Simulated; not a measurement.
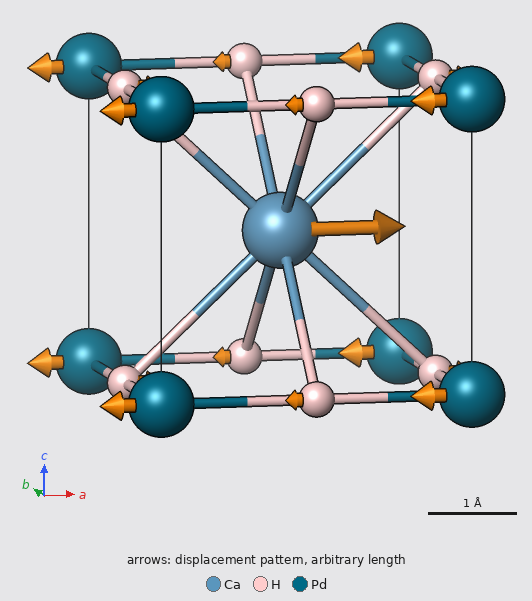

Normal modes of crystalline CaH2Pd, space group P4/mmm (No. 123), at the zone centre. The optical levels lie at 161 (×2), 174, 693, 792, 853 (×2), 1246 (×2) cm⁻¹. One mode is drawn. The orange arrows are the displacements of the atoms (eigenvector over the root of the mass), of arbitrary overall length and sign. A ball-and-stick model of the cell of the calculation, seen slightly off an axis.

Theory: DFT LDA, scalar-relativistic, plane waves, PAW. (plane-wave cutoff 420 eV; k-point mesh 12 × 12 × 12; occupations fermi dirac; smearing width 0.15 eV; no spin polarisation)

The frequencies depend somewhat on the k-mesh and the smearing.

Q: Which of these frequencies is the drawn mode's?

A: The level at 161 cm⁻¹. This is the E_u mode (doubly degenerate; one member of the set is drawn), the lowest optical level, infrared-active by symmetry. All motion is along a; the kinetic energy is shared as Ca 73 %, Pd 27 %. In this calculation the crystal has no gap, so free carriers would screen its infrared response.

Run time: the LDA phonon run behind this took 3.7 min (wall time) on one thread of Arm Neoverse V1, with a peak memory of 1.1 GiB. Launch command: `dft run input.yaml --threads 1 --pin off --max-ram 3072MiB --backend cpu --events-out ev --progress --plain --runs-dir out`. The host was shared with other jobs. The program was a development build.
